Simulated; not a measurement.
# Geometry relaxation of ZnS (part 2 of 3)

The same run, continued: ZnS (P1, 32 atoms in the cell); DFT PBEsol, scalar-relativistic, plane waves, PAW, no spin polarisation; cutoff 420 eV, 2×2×2 k-mesh, Gaussian smearing of 0.02 eV. The structure derives from a Materials Project entry. It belongs to a series of runs on one base structure; here: the perfect supercell shaken and relaxed.

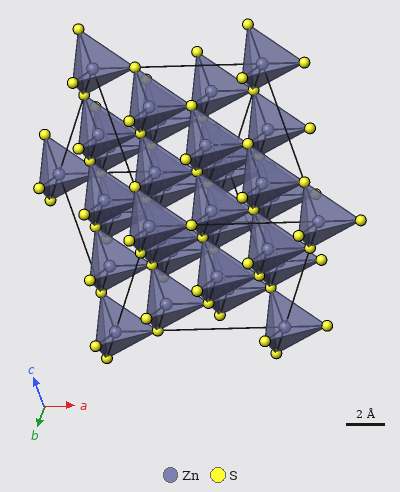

*The geometry at step 3 of the log (polyhedral view of the cell of the calculation, seen at an oblique angle; polyhedra are completed across the faces of the cell).*

## Output, continued
```
  k-point 2: bands = ["-7.1412", "-6.6006", "-6.6005", "-6.6001", "-6.5999", "-6.3261", "-6.3258", "-6.3257", "-6.3253", "-6.2062", "-6.0776", "-6.0776", "-6.0773", "-6.0770", "-5.9713", "-5.9711", "-0.5205", "-0.4714", "-0.4398", "-0.4397", "-0.4395", "-0.4394", "-0.4192", "-0.4192", "-0.4051", "-0.4049", "-0.3244", "-0.3242", "-0.3241", "-0.3241", "-0.3145", "-0.3144", "-0.3143", "-0.3143", "-0.3080", "-0.3078", "-0.3078", "-0.3077", "-0.3042", "-0.3035",
      "-0.3031", "-0.3028", "-0.2810", "-0.2809", "-0.2808", "-0.2808", "-0.2186", "-0.2185", "-0.2184", "-0.2184", "-0.1507", "-0.1504", "-0.1184", "-0.1184", "-0.0632", "-0.0631", "-0.0609", "-0.0606", "-0.0605", "-0.0601", "0.0103", "0.0104", "0.0105", "0.0105", "0.0594", "0.0594", "0.0594", "0.0595", "0.0671", "0.0778", "0.0778", "0.0779", "0.0780", "0.0944", "0.0945", "0.0945", "0.0946", "0.0974", "0.1160", "0.1263",
      "0.1263", "0.1263", "0.1263", "0.1357", "0.1357", "0.1546", "0.1548", "0.1550", "0.1550", "0.1555", "0.3250", "0.3251", "0.3253", "0.3253", "0.4138", "0.4138", "1.1927", "1.1933", "1.1941", "1.1955", "1.3028", "1.3030", "1.3976", "1.3979", "1.3980", "1.3981", "2.0471", "2.8035", "2.8036", "2.8038", "2.8041", "2.8751", "2.8754", "2.8755", "2.8756", "3.3859", "3.3860", "3.4219", "3.4219", "3.9817",
      "3.9818", "4.1821", "4.1823", "4.1827", "4.1828", "4.2266", "4.2270", "4.2271", "4.2273", "4.3346", "4.3355", "4.3364", "4.3381", "4.9394", "5.0836", "5.0837", "5.0838", "5.0839", "5.1013", "5.1022", "5.1025", "5.1027", "5.6016", "5.6018", "9.3398", "9.5182", "10.0617", "10.0631", "10.0640", "10.0650", "10.1181", "10.1183", "10.2697", "10.8163", "10.8168", "10.8171", "10.8174", "10.8183", "10.8185", "11.1682",
      "11.1685", "11.1688", "11.1693", "11.2864", "11.2868", "11.2877", "11.2882", "11.5624", "12.2855", "12.2857", "12.2859", "12.2864", "12.4069", "12.4076", "12.4080", "12.4082"]
  k-point 3: bands = ["-7.1412", "-6.6009", "-6.6003", "-6.6002", "-6.5997", "-6.3259", "-6.3259", "-6.3257", "-6.3254", "-6.2062", "-6.0779", "-6.0774", "-6.0773", "-6.0769", "-5.9713", "-5.9711", "-0.5205", "-0.4714", "-0.4399", "-0.4396", "-0.4396", "-0.4394", "-0.4192", "-0.4192", "-0.4050", "-0.4050", "-0.3243", "-0.3242", "-0.3241", "-0.3241", "-0.3144", "-0.3144", "-0.3143", "-0.3142", "-0.3079", "-0.3079", "-0.3078", "-0.3077", "-0.3036", "-0.3035",
      "-0.3033", "-0.3031", "-0.2811", "-0.2810", "-0.2808", "-0.2806", "-0.2187", "-0.2185", "-0.2184", "-0.2182", "-0.1506", "-0.1505", "-0.1184", "-0.1184", "-0.0632", "-0.0631", "-0.0608", "-0.0606", "-0.0604", "-0.0603", "0.0103", "0.0104", "0.0105", "0.0106", "0.0594", "0.0594", "0.0594", "0.0595", "0.0671", "0.0778", "0.0778", "0.0779", "0.0780", "0.0944", "0.0945", "0.0945", "0.0945", "0.0974", "0.1160", "0.1263",
      "0.1263", "0.1263", "0.1264", "0.1357", "0.1357", "0.1548", "0.1549", "0.1550", "0.1551", "0.1551", "0.3249", "0.3252", "0.3252", "0.3254", "0.4138", "0.4138", "1.1933", "1.1938", "1.1941", "1.1943", "1.3028", "1.3029", "1.3974", "1.3978", "1.3981", "1.3983", "2.0471", "2.8032", "2.8036", "2.8039", "2.8041", "2.8751", "2.8753", "2.8754", "2.8757", "3.3859", "3.3860", "3.4219", "3.4219", "3.9817",
      "3.9817", "4.1819", "4.1825", "4.1827", "4.1830", "4.2265", "4.2267", "4.2271", "4.2275", "4.3355", "4.3361", "4.3364", "4.3366", "4.9394", "5.0834", "5.0837", "5.0838", "5.0840", "5.1018", "5.1020", "5.1022", "5.1026", "5.6016", "5.6017", "9.3398", "9.5182", "10.0629", "10.0633", "10.0636", "10.0641", "10.1181", "10.1183", "10.2697", "10.8166", "10.8168", "10.8171", "10.8172", "10.8182", "10.8185", "11.1679",
      "11.1685", "11.1690", "11.1694", "11.2862", "11.2869", "11.2877", "11.2884", "11.5624", "12.2851", "12.2858", "12.2861", "12.2864", "12.4074", "12.4075", "12.4077", "12.4080"]
--- Relaxed structure (4 steps of the walk, 4 accepted, 0 SCFs on fresh bases) ---
  F+E_penalty+E_count = -66679.05857468 eV   max|allowed force component| = 8.032e-3 eV/Å
  atoms:
    - { symbol: Zn, position: [0.24993768587737644, 0.501079637028468, 0.2500395505429125] }
    - { symbol: Zn, position: [0.4999947412071545, 0.5012852716938441, 0.0002513202222293037] }
    - { symbol: Zn, position: [0.24986316877818487, 0.7512551882003461, 0.0005104761084460674] }
    - { symbol: Zn, position: [0.7500917841539003, 0.5011877588030904, 0.7501882630241642] }
    - { symbol: Zn, position: [0.4999274147881128, 0.7513143015918435, 0.7503191850513375] }
    - { symbol: Zn, position: [0.25019581328562857, 0.001080540297668492, 0.7501855189121291] }
    - { symbol: Zn, position: [0.00022662985650869242, 0.501478373325807, 0.5002949397789499] }
    - { symbol: Zn, position: [0.7499624565484684, 0.7513432489392278, 0.5005806818441589] }
    - { symbol: Zn, position: [0.4999360897090271, 0.0013107160709805244, 0.500087336717881] }
    - { symbol: Zn, position: [0.24991464938728145, 0.251408494484831, 0.5006882163776815] }
    - { symbol: Zn, position: [-0.0001615587333493873, 0.7516050487070555, 0.2503664010753783] }
    - { symbol: Zn, position: [0.7499110203562691, 0.001302076396047458, 0.2501010372137313] }
    - { symbol: Zn, position: [0.4998151684728278, 0.2512866276845048, 0.2503899390120547] }
    - { symbol: Zn, position: [5.4413434548418525e-5, 0.001319755754204871, 0.0002398078879990112] }
    - { symbol: Zn, position: [0.7500072786207939, 0.25156625294851, 0.0006343946487646357] }
    - { symbol: Zn, position: [-0.0002805182252656746, 0.2511542212188058, 0.7501547649815301] }
    - { symbol: S, position: [-0.00018678607260150248, 0.251225750350193, 0.000245763011548189] }
    - { symbol: S, position: [0.24989166433289564, 0.251158071042632, 0.7504530226045574] }
    - { symbol: S, position: [4.075613594109462e-5, 0.5012668413276731, 0.7502313035514804] }
    - { symbol: S, position: [0.49986344683001677, 0.2513374302660725, 0.5003637809532984] }
    - { symbol: S, position: [0.2501163731111135, 0.5013322936252125, 0.5002520757144409] }
    - { symbol: S, position: [-7.203525991078541e-5, 0.751310517897236, 0.5003419320603928] }
    - { symbol: S, position: [0.749973197879257, 0.2513861266531815, 0.2504929195782003] }
    - { symbol: S, position: [0.5000844535011935, 0.5013540960039484, 0.2503305171199972] }
    - { symbol: S, position: [0.24980014335328538, 0.7511853995295992, 0.2503713293598267] }
    - { symbol: S, position: [3.951067838772748e-5, 0.001471876635941352, 0.2503537456315078] }
    - { symbol: S, position: [0.7500395225364129, 0.5014263502925024, 0.0003125063230912106] }
    - { symbol: S, position: [0.49987354643571424, 0.7512677910495483, 0.00028110541974152303] }
    - { symbol: S, position: [0.24999545374416554, 0.0012496860160579881, 0.0002538357733488511] }
    - { symbol: S, position: [0.7499874213046832, 0.7512791454058108, 0.7504658955063574] }
    - { symbol: S, position: [0.5002431762628718, 0.0014200796711060087, 0.7503280541672303] }
    - { symbol: S, position: [0.7498845471091055, 0.001181191188048769, 0.5001113984256311] }
```

## Trajectory as extended XYZ (Å, eV, eV/Å), 4 frames, from step=1 to step=4
```
32
Lattice="-5.3561 -5.3561 5.3561 5.3561 5.3561 5.3561 -5.3561 5.3561 -5.3561" Properties=species:S:1:pos:R:3:forces:R:3 step=1 energy=-66678.50994
Zn    0.0522    2.6391    2.6918   -0.2917   0.2410   0.2346
Zn    0.0204    0.0088    5.3380    0.0980   0.0072   0.2332
Zn    2.6816    2.6675    5.3004    0.1264  -0.0153   0.4914
Zn   -5.3234    2.6835    2.7078   -0.1309   0.1577  -0.3919
Zn   -2.6840    5.3347    2.7016    0.0215   0.2889  -0.0394
Zn   -5.3571    2.6263   -2.6507    0.1195   0.3556  -0.4483
Zn   -0.0707    5.3784    0.0761    0.2192  -0.5024  -0.5719
Zn   -2.7211    2.7617    5.3612    0.2925  -0.5509   0.0987
Zn   -5.2715    0.0214    0.0608   -0.6572  -0.1370  -0.4679
Zn   -2.6824    2.7159   -0.0068    0.3703  -0.3500   0.1428
Zn    2.6564    5.4245    2.7003   -0.1680  -0.7014  -0.6941
Zn   -5.3679   -2.6388    2.7250   -0.2541  -0.5340  -0.3036
Zn   -2.6820    0.0646    2.6657    0.2667  -0.7442   0.3294
Zn    0.0397    0.0155   -0.0177   -0.4503   0.0755   0.0975
Zn   -2.6955   -2.5957    5.3935    0.1676  -0.3265  -0.3885
Zn   -2.6423    5.3807   -2.6577   -0.1924  -0.0569  -0.3535
S     1.3220    1.3851    1.2990    0.4196  -0.4339   0.2927
S    -3.9748    4.0057   -1.3425   -0.2911   0.2001  -0.2030
S    -1.2798    6.6878   -1.3691   -0.4079   0.0904   0.2734
S    -3.9925    1.3210    1.3705   -0.0481   0.7443  -0.2136
S    -1.3311    4.0280    1.4001   -0.1510  -0.4501  -0.2064
S     1.3246    6.6402    1.2816    0.2402   0.7068   0.3797
S    -4.0498   -1.3974    3.9958    0.2372   1.0624   0.4275
S    -1.3419    1.3312    4.0398   -0.0210   0.3339  -0.0109
S     1.3725    4.0450    4.0194   -0.2899  -0.2148  -0.0677
S    -1.3740    1.2717   -1.4054    0.5339   0.9325   0.9187
S    -1.3266   -1.3377    6.6723    0.1522   0.1629   0.4562
S     1.3317    1.3492    6.7594    0.1246  -0.0269  -0.6196
S    -1.3127   -1.3044    1.3228   -0.0692  -0.2860   0.1205
S    -4.0269    4.0338    4.0312    0.0534  -0.0212  -0.2105
S    -6.7086    1.3679   -1.3733    0.0499  -0.3785   0.8194
S    -6.6834   -1.3570    1.3469   -0.0699   0.3709  -0.1249
32
Lattice="-5.3561 -5.3561 5.3561 5.3561 5.3561 5.3561 -5.3561 5.3561 -5.3561" Properties=species:S:1:pos:R:3:forces:R:3 step=2 energy=-66678.88954
Zn    0.0310    2.6433    2.6745   -0.1744   0.1631   0.1106
Zn   -0.0020    0.0045    5.3477    0.0691  -0.0199   0.1155
Zn    2.6793    2.6883    5.3271    0.0718  -0.0265   0.2542
Zn   -5.3462    2.6808    2.7049   -0.0510   0.0604  -0.2063
Zn   -2.6725    5.3524    2.6829   -0.0025   0.1485  -0.0049
Zn   -5.3734    2.6315   -2.6440    0.1370   0.2179  -0.2680
Zn   -0.0412    5.3864    0.0651    0.1721  -0.2854  -0.3794
Zn   -2.6974    2.7358    5.3556    0.1541  -0.3606   0.0282
Zn   -5.2942    0.0082    0.0382   -0.3760  -0.0828  -0.2670
Zn   -2.6889    2.7157   -0.0158    0.2058  -0.2307   0.0862
Zn    2.6815    5.4186    2.7154   -0.0598  -0.4370  -0.3889
Zn   -5.3355   -2.6376    2.7035   -0.1342  -0.3402  -0.1946
Zn   -2.6765    0.0471    2.6584    0.1033  -0.4198   0.2000
Zn    0.0260   -0.0008   -0.0008   -0.2221   0.0626   0.0081
Zn   -2.6894   -2.6138    5.3854    0.0693  -0.2529  -0.2523
Zn   -2.6506    5.3627   -2.6658   -0.1277  -0.0212  -0.2105
S     1.3398    1.3554    1.3169    0.2322  -0.2040   0.1525
S    -4.0047    4.0172   -1.3471   -0.1645   0.0841  -0.1048
S    -1.3196    6.6916   -1.3476   -0.1160   0.0641   0.1447
S    -4.0059    1.3400    1.3529    0.0172   0.3827  -0.1021
S    -1.3380    4.0193    1.3628   -0.0346  -0.2243  -0.0205
S     1.3438    6.6751    1.3186    0.0628   0.3829   0.1989
S    -4.0330   -1.3468    4.0131    0.1363   0.5568   0.2096
S    -1.3402    1.3352    4.0238   -0.0370   0.2194   0.0359
S     1.3538    4.0262    4.0064   -0.1049  -0.0183  -0.0127
S    -1.3384    1.3252   -1.3639    0.2264   0.4084   0.4612
S    -1.3347   -1.3402    6.6944    0.0885   0.2001   0.2793
S     1.3415    1.3416    6.7083    0.0313   0.0564  -0.1602
S    -1.3157   -1.3264    1.3414   -0.1094  -0.1444   0.0180
S    -4.0143    4.0290    4.0191   -0.0298   0.0082  -0.1114
S    -6.7002    1.3423   -1.3312   -0.0431  -0.1562   0.3692
S    -6.6830   -1.3497    1.3371    0.0096   0.2091   0.0121
32
Lattice="-5.3561 -5.3561 5.3561 5.3561 5.3561 5.3561 -5.3561 5.3561 -5.3561" Properties=species:S:1:pos:R:3:forces:R:3 step=3 energy=-66679.05857
Zn    0.0059    2.6844    2.6833   -0.0018   0.0052   0.0005
Zn    0.0056    0.0083    5.3617    0.0002   0.0014  -0.0005
Zn    2.6828    2.6883    5.3594    0.0016  -0.0035   0.0046
Zn   -5.3513    2.6850    2.6839    0.0005   0.0053  -0.0022
Zn   -2.6724    5.3653    2.6830   -0.0014   0.0009   0.0018
Zn   -5.3524    2.6838   -2.6722    0.0021   0.0079  -0.0015
Zn    0.0051    5.3644    0.0076   -0.0007  -0.0007  -0.0062
Zn   -2.6738    2.6886    5.3600    0.0030  -0.0040   0.0032
Zn   -5.3493    0.0078    0.0062   -0.0044   0.0016  -0.0039
Zn   -2.6738    2.6898    0.0034    0.0026  -0.0059   0.0044
Zn    2.6856    5.3676    2.6838   -0.0080  -0.0072  -0.0045
Zn   -5.3492   -2.6701    2.6840   -0.0038   0.0005  -0.0030
Zn   -2.6723    0.0100    2.6819    0.0000  -0.0035   0.0040
Zn    0.0055    0.0081    0.0061   -0.0017   0.0028  -0.0011
Zn   -2.6731   -2.6663    5.3612    0.0011  -0.0058  -0.0002
Zn   -2.6712    5.3647   -2.6742   -0.0042  -0.0001   0.0011
S     1.3453    1.3479    1.3433    0.0009  -0.0013   0.0019
S    -4.0128    4.0263   -1.3358   -0.0002   0.0014   0.0001
S    -1.3337    6.7030   -1.3333   -0.0008  -0.0001   0.0018
S    -4.0112    1.3489    1.3435   -0.0001  -0.0005  -0.0017
S    -1.3339    4.0250    1.3454    0.0018   0.0006  -0.0033
S     1.3446    6.7044    1.3438    0.0031   0.0001   0.0029
S    -4.0122   -1.3288    4.0218    0.0032   0.0018   0.0014
S    -1.3340    1.3476    4.0230    0.0004   0.0004  -0.0014
S     1.3445    4.0265    4.0204    0.0008   0.0018   0.0013
S    -1.3333    1.3486   -1.3328    0.0034   0.0026   0.0040
S    -1.3333   -1.3299    6.7014    0.0008  -0.0006  -0.0005
S     1.3450    1.3480    6.6998    0.0016   0.0002  -0.0016
S    -1.3337   -1.3310    1.3443   -0.0016  -0.0009   0.0002
S    -4.0127    4.0265    4.0214    0.0008  -0.0018  -0.0005
S    -6.6906    1.3471   -1.3319    0.0013   0.0002  -0.0008
S    -6.6888   -1.3315    1.3441   -0.0004   0.0009  -0.0004
32
Lattice="-5.3561 -5.3561 5.3561 5.3561 5.3561 5.3561 -5.3561 5.3561 -5.3561" Properties=species:S:1:pos:R:3:forces:R:3 step=4 energy=-66679.05858
Zn    0.0059    2.6844    2.6833   -0.0017   0.0051   0.0005
Zn    0.0056    0.0083    5.3617    0.0002   0.0013  -0.0006
Zn    2.6828    2.6883    5.3594    0.0016  -0.0035   0.0045
Zn   -5.3513    2.6850    2.6839    0.0006   0.0052  -0.0022
Zn   -2.6724    5.3653    2.6830   -0.0015   0.0008   0.0018
Zn   -5.3524    2.6838   -2.6722    0.0021   0.0078  -0.0015
Zn    0.0051    5.3644    0.0076   -0.0008  -0.0007  -0.0061
Zn   -2.6738    2.6886    5.3600    0.0030  -0.0039   0.0032
Zn   -5.3493    0.0078    0.0062   -0.0042   0.0016  -0.0038
Zn   -2.6738    2.6898    0.0034    0.0025  -0.0058   0.0044
Zn    2.6856    5.3676    2.6838   -0.0080  -0.0071  -0.0044
Zn   -5.3492   -2.6701    2.6840   -0.0038   0.0006  -0.0030
Zn   -2.6723    0.0100    2.6819    0.0000  -0.0034   0.0040
Zn    0.0055    0.0081    0.0061   -0.0016   0.0028  -0.0012
Zn   -2.6731   -2.6663    5.3612    0.0011  -0.0057  -0.0002
Zn   -2.6712    5.3647   -2.6742   -0.0042  -0.0001   0.0012
S     1.3453    1.3479    1.3433    0.0009  -0.0013   0.0019
S    -4.0128    4.0263   -1.3358   -0.0003   0.0015   0.0001
S    -1.3337    6.7030   -1.3333   -0.0009  -0.0001   0.0018
S    -4.0112    1.3489    1.3435   -0.0001  -0.0005  -0.0017
S    -1.3339    4.0250    1.3454    0.0018   0.0007  -0.0033
S     1.3446    6.7044    1.3438    0.0031   0.0001   0.0030
S    -4.0122   -1.3288    4.0218    0.0033   0.0017   0.0013
S    -1.3340    1.3476    4.0230    0.0005   0.0003  -0.0014
S     1.3445    4.0265    4.0204    0.0008   0.0017   0.0014
S    -1.3333    1.3486   -1.3328    0.0034   0.0026   0.0040
S    -1.3333   -1.3299    6.7014    0.0009  -0.0006  -0.0006
S     1.3450    1.3480    6.6998    0.0017   0.0003  -0.0016
S    -1.3337   -1.3310    1.3443   -0.0017  -0.0009   0.0002
S    -4.0127    4.0265    4.0214    0.0007  -0.0018  -0.0005
S    -6.6906    1.3471   -1.3319    0.0012   0.0003  -0.0009
S    -6.6888   -1.3315    1.3441   -0.0004   0.0009  -0.0004
```

The run was set up as follows.

## Input
```yaml
crystal:
  lattice:
    - [-5.3561494797, -5.3561494797, 5.3561494797]
    - [5.3561494797, 5.3561494797, 5.3561494797]
    - [-5.3561494797, 5.3561494797, -5.3561494797]
  atoms:
    - { symbol: Zn, position: [0.2464019828, 0.4976403363, 0.24148852] }
    - { symbol: Zn, position: [0.4964005045, 0.4991348423, -0.0010822696] }
    - { symbol: Zn, position: [0.2444608013, 0.7438042634, -0.0013213893] }
    - { symbol: Zn, position: [0.7497208227, 0.5032820981, 0.7474524522] }
    - { symbol: Zn, position: [0.5027427307, 0.7501901935, 0.7485469585] }
    - { symbol: Zn, position: [0.2526504123, -0.0022794384, 0.7452549595] }
    - { symbol: Zn, position: [0.0137044992, 0.5091790424, 0.5086802666] }
    - { symbol: Zn, position: [0.7544939096, 0.7582815378, 0.5118294824] }
    - { symbol: Zn, position: [0.4977701435, 0.0076684054, 0.4940957116] }
    - { symbol: Zn, position: [0.2497731267, 0.2528942098, 0.5039318682] }
    - { symbol: Zn, position: [0.0041041193, 0.7584583505, 0.2584051647] }
    - { symbol: Zn, position: [0.755474298, 0.008044693, 0.2547630842] }
    - { symbol: Zn, position: [0.4992034126, 0.2548727044, 0.2563945815] }
    - { symbol: Zn, position: [-0.0053608295, -0.0002077727, -0.0022590615] }
    - { symbol: Zn, position: [0.7551139062, 0.2611783325, 0.0093214526] }
    - { symbol: Zn, position: [-0.0014343779, 0.2541970639, 0.7489587426] }
    - { symbol: S, position: [-0.0021499444, 0.2505615962, 0.0058883855] }
    - { symbol: S, position: [0.2457267625, 0.2486110001, 0.7449867386] }
    - { symbol: S, position: [-0.0083366721, 0.4965007624, 0.7437757735] }
    - { symbol: S, position: [0.5006375801, 0.251246035, 0.4960172195] }
    - { symbol: S, position: [0.2549566063, 0.5067133518, 0.5002769942] }
    - { symbol: S, position: [-0.0040140731, 0.7394973427, 0.4962149319] }
    - { symbol: S, position: [0.7510630829, 0.2425663728, 0.2476030449] }
    - { symbol: S, position: [0.5023853903, 0.5013836191, 0.2495295926] }
    - { symbol: S, position: [0.2470906187, 0.7528163902, 0.2494758272] }
    - { symbol: S, position: [-0.0029266764, -0.0124837657, 0.2469762584] }
    - { symbol: S, position: [0.7466948112, 0.4979887869, -0.0010355206] }
    - { symbol: S, position: [0.5066856127, 0.7569476948, 0.001638207] }
    - { symbol: S, position: [0.2460279613, 0.0017181186, 0.0007819184] }
    - { symbol: S, position: [0.7522297527, 0.7528740054, 0.7524696199] }
    - { symbol: S, position: [0.4980505325, -0.0005074164, 0.7539376998] }
    - { symbol: S, position: [0.7496298222, -0.000942596, 0.4972238036] }
basis:
  ecutwfc: 420
  xc_grid: 2
kpoints:
  mp_grid: { grid: [2, 2, 2], shift: [0.5, 0.5, 0.5] }
hamiltonian:
  xc: pbesol
scf:
  occupations: { method: gaussian, width: 0.02 }
output:
  forces: true
  stress: false
  eigenvalues: true
relax:
  adjacent_minimum: "off"
  f_tol: 0.03
  max_steps: 25
```

Launch command:
```bash
dft run input.yaml --threads 8 --pin off --max-ram 16384MiB --backend cpu --events-out ev --progress --plain --runs-dir out
```

Timing: the PBEsol relaxation behind this (32 atoms in its input) took 36 s (wall time) on 8 threads of Arm Neoverse V2, with a peak memory of 2.2 GiB. The host was shared with other jobs. The program was a development build.
